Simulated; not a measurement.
The calculation's input:

```
crystal:
  lattice:
    - [0.0, 2.87015, 2.87015]
    - [2.87015, 0.0, 2.87015]
    - [2.87015, 2.87015, 0.0]
  atoms:
    - { symbol: Ag, position: [0.0, 0.0, 0.0] }
    - { symbol: Br, position: [0.5, 0.5, 0.5] }
kpoints:
  mp_grid: { grid: [8, 8, 8] }
hamiltonian:
  xc: pbe
scf:
  occupations: { method: fermi_dirac, width: 0.02 }
relax:
  f_tol: 0.005
  cell: {}
output:
  write_density: true
  write_potential: true
  elf: true
  volumetric_format: npy
```

Launched as:

```sh
dft run input.yaml --threads 2 --pin off --max-ram 2211MiB --backend cpu --events-out ev --progress --plain --runs-dir out
```

Below, planes, directions and counts refer to the conventional cell (a = 5.84 Å, b = 5.84 Å, c = 5.84 Å, α = 90.00°, β = 90.00°, γ = 90.00°).

The fields are those of the relaxed geometry.

Space group Fm-3m; started from the measured structure prototype, which need not be the ambient phase.

Method: DFT, PBE, plane waves, PAW.

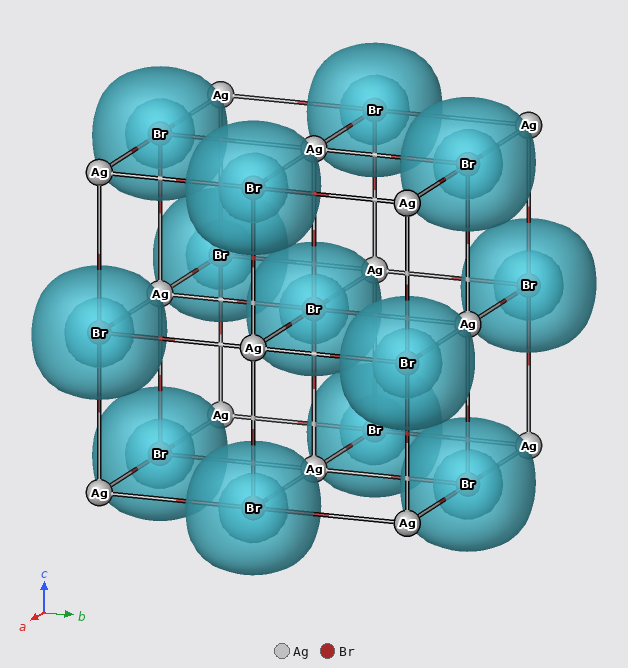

AgBr. Isosurface of the electron localisation function at 0.7 (cyan), seen slightly off an axis. Core shells and regions of very low density are left out. Sticks mark near contacts.

Core electrons are frozen (PAW), and the valence fields are smoothed inside the atomic spheres.

Question: Identify the bonds, lone pairs and shells in this picture.

Answer: The surface consists of four regions wrapped around Br (the valence shell of each), counted in one cell of 8 atoms. Regions shared between cells count once.

Values along some short contacts:
Ag–Br (2.92 Å): the ELF is about 0.20 at the midpoint.

The PBE relaxation behind this (2 atoms in its input) needed 2 s on 2 threads of Intel Xeon 6975P-C (Granite Rapids). The host was shared with other jobs. The program was a development build.
